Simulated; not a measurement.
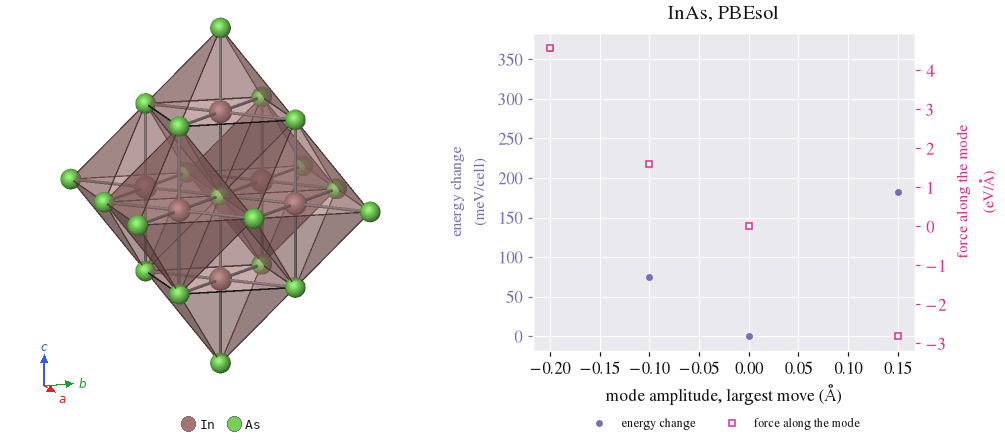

The figure shows the energy change and force along the mode against mode amplitude for InAs, space group Fm-3m (No. 225). The cell is drawn beside the plot.

The given structure:
```yaml
crystal:
  lattice:
    - [0.00000, -2.82646, -2.82646]
    - [0.00000, 2.82646, -2.82646]
    - [5.65293, 0.00000, 0.00000]
  atoms:
    - { symbol: In, position: [0.50000, 0.50000, 0.00000] }
    - { symbol: In, position: [0.00000, 0.00000, 0.50000] }
    - { symbol: As, position: [0.50000, 0.50000, 0.50000] }
    - { symbol: As, position: [0.00000, 0.00000, 0.00000] }
```

Displacement pattern for amplitude 1 (x, y, z for each atom, in the order of the cell):
```json
{"atom": "In1", "x": "0.00", "y": "-0.65", "z": "0.00"}
{"atom": "In2", "x": "0.00", "y": "-0.65", "z": "0.00"}
{"atom": "As3", "x": "0.00", "y": "1.00", "z": "0.00"}
{"atom": "As4", "x": "0.00", "y": "1.00", "z": "0.00"}
```

Method: a normal mode of the cell frozen into a crystal at growing amplitude, by plane-wave density functional theory with PAW datasets, free energies less that of the undisturbed cell; scalar-relativistic. Level: PBEsol, no spin polarisation.

- wave cutoff: 420 eV
- k mesh: 16×16×12
- occupations: Gaussian
- smearing width: 0.15 eV
- k shift: (0, 0, 0) (mesh steps)
- start: relaxed

**Is the starting structure at a minimum along this coordinate?**

Yes: the energy rises on both sides of the starting structure, which is therefore a minimum along this path.

**What does the force along the mode do across the range?**

It falls from 4.58 eV/Å at mode amplitude −0.20 Å to −2.81 eV/Å at 0.15 Å, and changes sign near 0.00 Å.

Cost: 4 of the runs behind this (PBEsol single point; inputs of 4 atoms) took 84 s to 3 min of wall time each, on 2 threads of Intel Xeon at 2.5 GHz (Skylake/Cascade Lake). Launch command: `dft run input.yaml --threads 2 --pin off --max-ram 5120MiB --backend cpu --events-out ev --progress --plain --runs-dir out`. The hosts were shared with other jobs. The program was a development build.
